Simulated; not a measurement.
**CsEuCl₃: geometry relaxation (part 1 of 2)**

The run: geometry relaxation of CsEuCl₃ (P4mm, 5 atoms in the cell). Method and program: DFT PBE, scalar-relativistic, plane waves, PAW, spin-polarised.

The structure derives from an entry of the Crystallography Open Database. Figures and captions count atoms from 1; the log counts them from 0 in places.

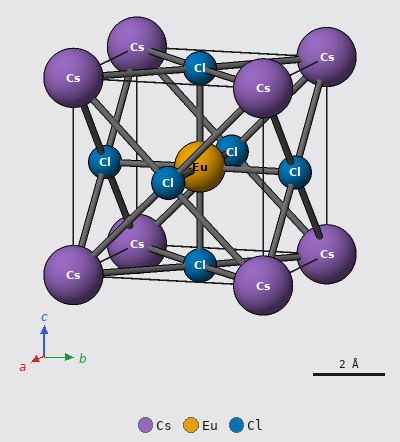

The input geometry (ball-and-stick view of the cell of the calculation, seen slightly off an axis). An atom can appear more than once, as a periodic image.

### Key numbers

| quantity | value |
| --- | --- |
| outcome | converged |
| space group (tolerance 0.01 Å) | P4mm (99) |
| electrons treated | 47 |
| free energy | −17686.9980 eV |
| Fermi energy | 6.539 eV |
| gap on the k-point mesh | 0.62 eV |
| net moment of the cell | 7.00 μB |
| integrated absolute moment | 7.07 μB |
| pressure | 0.00 GPa |
| final volume | 183.15 Å³ |
| largest force (length of the vector) at the end | 0.005 eV/Å |
| final cell | a = 5.679 Å, b = 5.679 Å, c = 5.678 Å, α = 90.00°, β = 90.00°, γ = 90.00° |
| hardware | 8 threads of Intel Xeon (Sapphire Rapids), 64 GiB of memory available, shared host |
| wall time | 10 s (CPU time 71 s) |
| peak memory | 0.82 GiB |

### Remarks

The electronic state found may not be the lowest one. Semilocal DFT without U tends to delocalise the f electrons of such compounds and to underestimate the gap.

### Input file
```yaml
crystal:
  lattice:
    - [5.6797892409, 0.0, 0.0]
    - [0.0, 5.6797892409, 0.0]
    - [0.0, 0.0, 5.6779625585]
  atoms:
    - { symbol: Cs, position: [0.0, 0.0, 0.0009988612] }
    - { symbol: Eu, position: [0.5, 0.5, 0.4977142745], spin: 7.5 }
    - { symbol: Cl, position: [0.5, 0.5, 0.9971784598] }
    - { symbol: Cl, position: [0.0, 0.5, 0.4950542023] }
    - { symbol: Cl, position: [0.5, 0.0, 0.4950542023] }
basis:
  ecutwfc: 420
kpoints:
  mp_grid: { grid: [4, 4, 4] }
hamiltonian:
  xc: pbe
scf:
  occupations: { method: gaussian, width: 0.02 }
  lower_state_search: "off"
output:
  forces: true
  stress: true
  eigenvalues: true
  populations: true
  hubbard: { sites: [{ species: Eu, l: f }] }
  write_density: true
  write_potential: true
  elf: true
  volumetric_format: npy
magnetization:
  spin_polarized: true
relax:
  adjacent_minimum: "off"
  f_tol: 0.005
  max_steps: 80
  cell: { stress_tol: 0.05 }
```

Launched with:
```bash
dft run input.yaml --threads 8 --pin off --max-ram 14336MiB --backend cpu --events-out ev --progress --plain --runs-dir out
```

### What the program printed
```
Eu: projections on atomic orbitals take those of the free atom [Kr 4d10] 4f7 5s2 5p6 5d0 6s2, of charge +0.00 (hamiltonian.pseudopotentials.projection_atoms); the dataset's partial waves leave at most 1.0e-3 of an orbital's norm unspanned inside its sphere
Engine: dft, x86_64-unknown-linux-gnu
Pseudopotentials: kind: paw
Pseudopotential: Cs, paw, valence charge 9, recommended cutoff 420 eV (normal), Cs.paw
Pseudopotential: Eu, paw, valence charge 17, recommended cutoff 420 eV (normal), Eu.paw
Pseudopotential: Cl, paw, valence charge 7, recommended cutoff 420 eV (normal), Cl.paw
Functional definition: PBE
  parameter kappa = 0.804
  parameter beta = 0.06672455060314922
  exchange = pbe_x(kappa = kappa, mu = beta*pi^2/3)
  correlation = pbe_c(beta = beta)
Crystal: 5 atoms, lattice volume = 183.171 Å³
Basis set: ecut = 420 eV, 3695 PW (Γ), exchange–correlation on 80×80×80 points (8 copies of the dense FFT grid, shifted against one another)
Bands: 33, of which v1, the nominal top of the filled ones, is band 24 counted from 1 (23 counted from 0)
Symmetry: 8 space group operations
Space group: P4mm (ITA 99), of the structure as read, at distance tolerance 5.7e-5 Å
Magnetic group: BNS 99.163 (UNI 823), of the structure as read, at distance tolerance 5.7e-5 Å
k-points: 18 of 64 (time reversal used)
Non-local potential: Cs, projectors of the file, l = 0: 3, l = 1: 2, l = 2: 2, l = 3: 2
Non-local potential: Eu, projectors of the file, l = 0: 3, l = 1: 2, l = 2: 2, l = 3: 3
Non-local potential: Cl, projectors of the file, l = 0: 2, l = 1: 2, l = 2: 2
PAW form: soft (Blöchl's): semilocal exchange-correlation on the pseudo side does not see the compensation charge
PAW one-centre angular grid: Cs, 194 points (default); XC on 64 Gauss nodes
PAW one-centre angular grid: Eu, 590 points (default); XC on 64 Gauss nodes
PAW one-centre angular grid: Cl, 110 points (default); XC on 64 Gauss nodes
Initial density: superposition of atomic densities (chi_scale 0.1, normalization cell, long waves kept (reshape's long-wave potential 0.01 eV rms))
Starting moments: Σ|m| = 7.5 μB on 1 of 5 sites
Initial wavefunctions: pseudopotential atomic-orbital guess
Functional: x = pbe(κ = 0.804, μ = 0.2195149727645171), c = pbe(β = 0.06672455060314922)
SCF iter   1: F=—  HF=-17686.216618 eV  |F-HF|=—  |Δ(HF+E_count)|=         —  Δρ=1.50e-1 (↑1.50e-1 ↓1.07e-1)  dr2=5.45e0  dr2_m=2.73e1  M=7.000 μB ∫|m|=7.290 μB  β_m=1.00  ethr=3.10e-3  ⟨swp⟩=10.3  Hψ=6501  notcnv=0
preconditioner: auto → Resta (q_TF=auto, 2.175 Å⁻¹)  ε∞=4.2  [insulator: Δε(μ)=2.942 eV  Ē_g=9.691 eV  σ=0.020 eV  W_gap=1.00  n_scr=26 (ndim 8)  ℏωp=17.4 eV  f_vac=0.013  D(μ)=0.00/eV (n_scr^D=0)  ε∞_Penn≈4.2]
spin=Collinear: Resta preconditioning applied to the charge; magnetization (m = ρ↑ − ρ↓) channel mixes plain (no charge-response kernel on spin).
SCF iter   2: F=—  HF=-17680.620461 eV  |F-HF|=—  |Δ(HF+E_count)|=    5.60e0  Δρ=2.83e-2 (↑2.83e-2 ↓1.29e-2)  dr2=1.60e0  dr2_m=5.71e-1  M=7.000 μB ∫|m|=7.131 μB  β_m=1.00  ethr=3.10e-3  ⟨swp⟩=3.9  Hψ=3413  notcnv=0  defer=56
SCF iter   3: F=—  HF=-17682.115062 eV  |F-HF|=—  |Δ(HF+E_count)|=    1.49e0  Δρ=5.32e-3 (↑5.32e-3 ↓4.10e-3)  dr2=3.53e-1  dr2_m=4.58e-3  M=7.000 μB ∫|m|=7.083 μB  β_m=1.00  ethr=3.10e-3  ⟨swp⟩=3.9  Hψ=3326  notcnv=0  defer=90
SCF iter   4: F=—  HF=-17684.177661 eV  |F-HF|=—  |Δ(HF+E_count)|=    2.06e0  Δρ=2.46e-3 (↑2.46e-3 ↓2.39e-3)  dr2=4.62e-2  dr2_m=1.05e-3  M=7.000 μB ∫|m|=7.081 μB  β_m=1.00  ethr=7.50e-4  ⟨swp⟩=3.9  Hψ=2872  notcnv=0  defer=72
SCF iter   5: F=—  HF=-17685.728616 eV  |F-HF|=—  |Δ(HF+E_count)|=    1.55e0  Δρ=3.16e-3 (↑3.16e-3 ↓2.15e-3)  dr2=2.07e-2  dr2_m=7.82e-3  M=7.000 μB ∫|m|=7.072 μB  β_m=0.30  ethr=9.83e-5  ⟨swp⟩=4.0  Hψ=2730  notcnv=0  defer=101
Mixer restart at iter 5: flushing history
spin-set hold released at iteration 5 (site moments contracting): the magnetisation degrees of freedom join the quasi-Newton model from the next iteration; the mixer history was flushed
SCF iter   6: F=—  HF=-17686.333229 eV  |F-HF|=—  |Δ(HF+E_count)|=   6.05e-1  Δρ=2.35e-3 (↑1.98e-3 ↓2.35e-3)  dr2=9.56e-3  dr2_m=5.88e-3  M=7.000 μB ∫|m|=7.071 μB  β_m=0.65  ethr=4.40e-5  ⟨swp⟩=3.1  Hψ=2497  notcnv=0  defer=101
SCF iter   7: F=—  HF=-17687.006999 eV  |F-HF|=—  |Δ(HF+E_count)|=   6.74e-1  Δρ=4.42e-3 (↑4.42e-3 ↓5.84e-4)  dr2=2.43e-2  dr2_m=1.01e-2  M=7.000 μB ∫|m|=7.064 μB  β_m=0.51  ethr=2.03e-5  ⟨swp⟩=5.0  Hψ=3560  notcnv=0  defer=109
SCF iter   8: F=—  HF=-17686.996668 eV  |F-HF|=—  |Δ(HF+E_count)|=   1.03e-2  Δρ=9.28e-4 (↑9.28e-4 ↓7.80e-4)  dr2=6.01e-4  dr2_m=1.17e-3  M=7.000 μB ∫|m|=7.068 μB  β_m=0.74  ethr=2.03e-5  ⟨swp⟩=3.9  Hψ=2718  notcnv=0  defer=108
SCF iter   9: F=—  HF=-17686.998076 eV  |F-HF|=—  |Δ(HF+E_count)|=   1.41e-3  Δρ=2.01e-4 (↑2.01e-4 ↓1.96e-4)  dr2=1.02e-4  dr2_m=5.64e-5  M=7.000 μB ∫|m|=7.069 μB  β_m=0.87  ethr=1.28e-6  ⟨swp⟩=2.4  Hψ=2172  notcnv=0  defer=108
SCF iter  10: F=—  HF=-17686.998153 eV  |F-HF|=—  |Δ(HF+E_count)|=   7.68e-5  Δρ=2.93e-5 (↑2.60e-5 ↓2.93e-5)  dr2=1.25e-5  dr2_m=9.69e-8  M=7.000 μB ∫|m|=7.069 μB  β_m=0.94  ethr=2.18e-7  ⟨swp⟩=2.4  Hψ=1951  notcnv=0  defer=108
SCF iter  11: F=—  HF=-17686.997995 eV  |F-HF|=—  |Δ(HF+E_count)|=   1.58e-4  Δρ=8.39e-6 (↑7.43e-6 ↓8.39e-6)  dr2=4.79e-7  dr2_m=5.09e-8  M=7.000 μB ∫|m|=7.069 μB  β_m=0.97  ethr=2.66e-8  ⟨swp⟩=2.3  Hψ=1984  notcnv=0  defer=108
iter 12 did not close the SCF: its close was put off until two iterations running show no level that it waits for move by more than its bar (scf_convergence_deferred on its scf_iter line)
SCF iter  12: F=-17686.997995 eV  HF=-17686.997995 eV  |F-HF|=4.05e-8  |Δ(HF+E_count)|=   1.76e-7  Δρ=3.84e-6 (↑3.84e-6 ↓1.70e-6)  dr2=6.05e-8  dr2_m=5.54e-9  M=7.000 μB ∫|m|=7.069 μB  β_m=0.85  ethr=2.13e-10  ⟨swp⟩=20.3  Hψ=11117  notcnv=0
iter 13 did not close the SCF: its close was put off until two iterations running show no level that it waits for move by more than its bar (scf_convergence_deferred on its scf_iter line)
SCF iter  13: F=-17686.997995 eV  HF=-17686.997995 eV  |F-HF|=1.00e-9  |Δ(HF+E_count)|=   1.18e-8  Δρ=6.65e-7 (↑6.65e-7 ↓2.99e-7)  dr2=1.17e-9  dr2_m=1.82e-10  M=7.000 μB ∫|m|=7.069 μB  β_m=0.92  ethr=1.29e-10  ⟨swp⟩=6.8  Hψ=7509  notcnv=0
SCF iter  14: F=-17686.997995 eV  HF=-17686.997995 eV  |F-HF|=9.09e-11  |Δ(HF+E_count)|=   1.35e-9  Δρ=2.52e-7 (↑2.52e-7 ↓1.08e-7)  dr2=1.86e-10  dr2_m=2.23e-11  M=7.000 μB ∫|m|=7.069 μB  ethr=2.50e-12  ⟨swp⟩=5.7  Hψ=6632  notcnv=0
SCF 1 converged in 14 iterations: F = -17686.997995 eV  dr2 = 1.86e-10
  greatest PAW one-centre occupation: 1.000 electrons in one spin orbital (limit 2), on the Eu atom at site 1 (counted from 0), in its partial waves of l = 0
relax step   1: F+E_penalty+E_count = -17686.99799530 eV  Δ(F+E_penalty+E_count) = +0.000e0 eV  max|allowed force component| = 6.383e-3 eV/Å  Δτ_max = 0.0000 Å  P = -0.005 GPa  Ω = 183.171 Å³  (14 SCF iters, dr2 threshold 1.00e-7 eV, accepted)
Crystal: 5 atoms, lattice volume = 183.150 Å³
Initial density: handed on by an earlier stage of this run
Starting moments: Σ|m| = 7.5 μB on 1 of 5 sites; this step starts from the density that it was given
Initial wavefunctions: those handed on with the density
iter 1 solved again at ethr=9.73e-8 eV; its pass at ethr=3.10e-3 eV (dr2=4.57e-5 eV) is discarded
SCF iter   1: F=—  HF=-17686.997780 eV  |F-HF|=—  |Δ(HF+E_count)|=         —  Δρ=6.00e-4 (↑6.00e-4 ↓4.39e-4)  dr2=4.96e-5  dr2_m=4.50e-4  M=7.000 μB ∫|m|=7.069 μB  β_m=0.30  ethr=9.73e-8  ⟨swp⟩=3.2  Hψ=6479  notcnv=0
preconditioner: auto → Resta (q_TF=auto, 2.175 Å⁻¹)  ε∞=3.7  [insulator: Δε(μ)=0.621 eV  Ē_g=10.067 eV  σ=0.020 eV  W_gap=1.00  n_scr=26 (ndim 8)  ℏωp=16.7 eV  f_vac=0.072  D(μ)=0.00/eV (n_scr^D=0)  ε∞_Penn≈3.7]
spin=Collinear: Resta preconditioning applied to the charge; magnetization (m = ρ↑ − ρ↓) channel mixes plain (no charge-response kernel on spin).
SCF iter   2: F=—  HF=-17686.997883 eV  |F-HF|=—  |Δ(HF+E_count)|=   1.03e-4  Δρ=4.13e-4 (↑4.13e-4 ↓3.21e-4)  dr2=1.08e-5  dr2_m=2.26e-4  M=7.000 μB ∫|m|=7.069 μB  β_m=0.63  ethr=9.73e-8  ⟨swp⟩=2.0  Hψ=1762  notcnv=0
SCF iter   3: F=—  HF=-17686.998007 eV  |F-HF|=—  |Δ(HF+E_count)|=   1.24e-4  Δρ=3.80e-5 (↑3.68e-5 ↓3.80e-5)  dr2=7.26e-8  dr2_m=2.33e-6  M=7.000 μB ∫|m|=7.069 μB  β_m=0.68  ethr=2.30e-8  ⟨swp⟩=2.7  Hψ=2023  notcnv=0
SCF iter   4: F=—  HF=-17686.998008 eV  |F-HF|=—  |Δ(HF+E_count)|=   1.47e-6  Δρ=5.01e-6 (↑5.01e-6 ↓2.70e-6)  dr2=3.99e-8  dr2_m=1.45e-8  M=7.000 μB ∫|m|=7.069 μB  β_m=0.72  ethr=1.54e-10  ⟨swp⟩=3.2  Hψ=2644  notcnv=0
SCF iter   5: F=—  HF=-17686.998008 eV  |F-HF|=—  |Δ(HF+E_count)|=   1.16e-8  Δρ=4.23e-6 (↑4.23e-6 ↓1.01e-6)  dr2=3.15e-8  dr2_m=7.28e-9  M=7.000 μB ∫|m|=7.069 μB  β_m=0.60  ethr=8.49e-11  ⟨swp⟩=2.0  Hψ=1990  notcnv=0
SCF iter   6: F=-17686.998008 eV  HF=-17686.998008 eV  |F-HF|=1.04e-9  |Δ(HF+E_count)|=   1.02e-8  Δρ=3.68e-7 (↑3.68e-7 ↓3.09e-7)  dr2=1.42e-9  dr2_m=6.47e-11  M=7.000 μB ∫|m|=7.069 μB  ethr=5.42e-12  ⟨swp⟩=7.2  Hψ=7341  notcnv=0
SCF 2 converged in 6 iterations: F = -17686.998008 eV  dr2 = 1.42e-9
relax step   2: F+E_penalty+E_count = -17686.99800842 eV  Δ(F+E_penalty+E_count) = -1.312e-5 eV  max|allowed force component| = 4.693e-3 eV/Å  Δτ_max = 0.0014 Å  P = -0.002 GPa  Ω = 183.150 Å³  energy of the carried Pulay correction = +2.900e-6 eV  (6 SCF iters, dr2 threshold 2.55e-9 eV, accepted)
Initial wavefunctions: pseudopotential atomic-orbital guess (no wavefunctions were taken with the density)
iter 1 solved again at ethr=5.46e-7 eV; its pass at ethr=3.10e-3 eV (dr2=2.57e-4 eV) is discarded
SCF iter   1: F=—  HF=-17686.997992 eV  |F-HF|=—  |Δ(HF+E_count)|=         —  Δρ=7.06e-7 (↑7.06e-7 ↓6.90e-7)  dr2=6.44e-9  dr2_m=1.30e-10  M=7.000 μB ∫|m|=7.069 μB  β_m=0.30  ethr=5.46e-7  ⟨swp⟩=4.4  Hψ=9648  notcnv=0
eigensolver tolerance schedule: the retry pair's looser diagonalisation over-reported the residual by 39875.86 of it (diagonalisation noise at an unbounded share of the residual, at the tolerance the schedule requests for it); recorded, not acted on — ethr = c·dr2/N_el stays at c = 1.0e-1
spin=Collinear: Resta preconditioning applied to the charge; magnetization (m = ρ↑ − ρ↓) channel mixes plain (no charge-response kernel on spin).
SCF iter   2: F=—  HF=-17686.997994 eV  |F-HF|=—  |Δ(HF+E_count)|=   1.73e-6  Δρ=8.71e-7 (↑8.71e-7 ↓4.14e-7)  dr2=2.54e-9  dr2_m=3.59e-10  M=7.000 μB ∫|m|=7.069 μB  β_m=0.29  ethr=1.37e-11  ⟨swp⟩=4.0  Hψ=3538  notcnv=0
SCF iter   3: F=—  HF=-17686.997994 eV  |F-HF|=—  |Δ(HF+E_count)|=  9.82e-11  Δρ=4.56e-7 (↑4.56e-7 ↓3.20e-7)  dr2=1.11e-9  dr2_m=1.09e-10  M=7.000 μB ∫|m|=7.069 μB  β_m=0.59  ethr=5.39e-12  ⟨swp⟩=1.5  Hψ=1314  notcnv=0
SCF iter   4: F=—  HF=-17686.997994 eV  |F-HF|=—  |Δ(HF+E_count)|=  6.18e-10  Δρ=1.35e-7 (↑1.35e-7 ↓1.02e-7)  dr2=1.55e-10  dr2_m=4.04e-12  M=7.000 μB ∫|m|=7.069 μB  β_m=0.60  ethr=2.36e-12  ⟨swp⟩=2.3  Hψ=1997  notcnv=0
SCF iter   5: F=—  HF=-17686.997994 eV  |F-HF|=—  |Δ(HF+E_count)|=  1.16e-10  Δρ=7.59e-8 (↑7.59e-8 ↓5.56e-8)  dr2=5.01e-11  dr2_m=1.83e-12  M=7.000 μB ∫|m|=7.069 μB  β_m=0.80  ethr=1.00e-12  ⟨swp⟩=8.6  Hψ=6210  notcnv=0
SCF iter   6: F=-17686.997994 eV  HF=-17686.997994 eV  |F-HF|=0.00e0  |Δ(HF+E_count)|=  2.55e-11  Δρ=2.29e-8 (↑2.29e-8 ↓2.24e-8)  dr2=7.53e-12  dr2_m=1.22e-13  M=7.000 μB ∫|m|=7.069 μB  ethr=1.00e-12  ⟨swp⟩=5.9  Hψ=4978  notcnv=0
SCF 3 converged in 6 iterations: F = -17686.997994 eV  dr2 = 7.53e-12
relax step   3: F+E_penalty+E_count = -17686.99799379 eV  Δ(F+E_penalty+E_count) = +1.463e-5 eV  max|allowed force component| = 4.733e-3 eV/Å  Δτ_max = 0.0000 Å  P = -0.002 GPa  Ω = 183.150 Å³  stress off target by 4.74e-3 GPa  SCF on the basis re-selected at this cell (its energy is not comparable with the rows above)  (6 SCF iters)
```

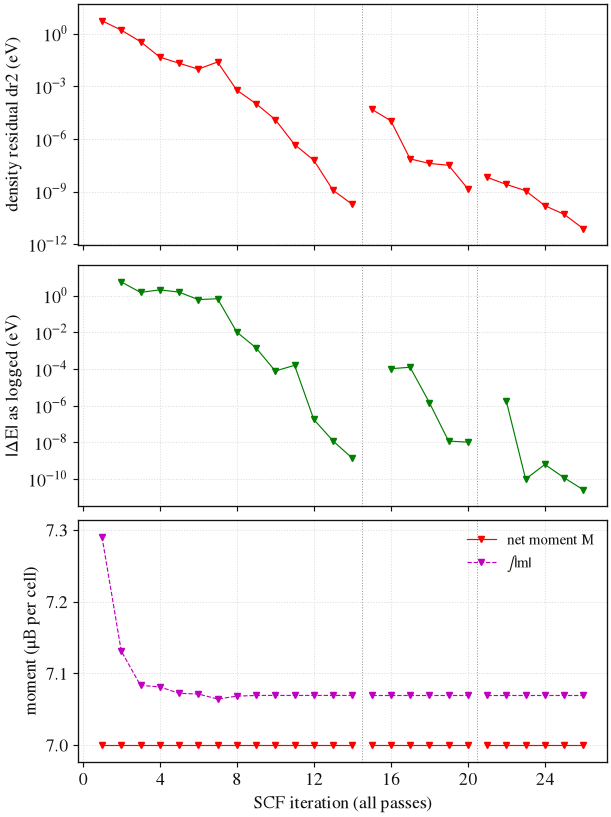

Convergence of the self-consistent field: density residual dr2, size of the energy change and magnetic moment against the SCF iteration. The dotted lines part the SCF passes of the relaxation: geometry steps, rejected trials and re-solves on a re-selected basis. The passes take 14, 6 and 6 iterations. The net moment stays at 7.0 μB per cell.

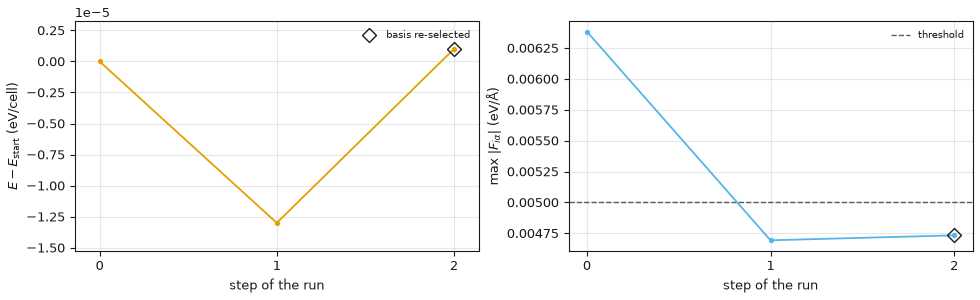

Progress of the relaxation, step by step (the first geometry is step 0 here and step 1 in the log). After 1 geometry step the energy has fallen by next to nothing (0.0 meV per cell of the calculation). Largest force component: 0.0064 eV/Å at the start, 0.0047 eV/Å at the end. Pressure: 0.00 GPa at the start and 0.00 GPa at the end. The atoms keep their places (all moves are under 0.005 Å). The cell doesn't change. The space group stays P4mm (No. 99). A last SCF at the same geometry on a re-selected plane-wave basis shifts the energy by +0.0 meV per cell of the calculation. (Atoms are counted from 1 in the order of the input.)
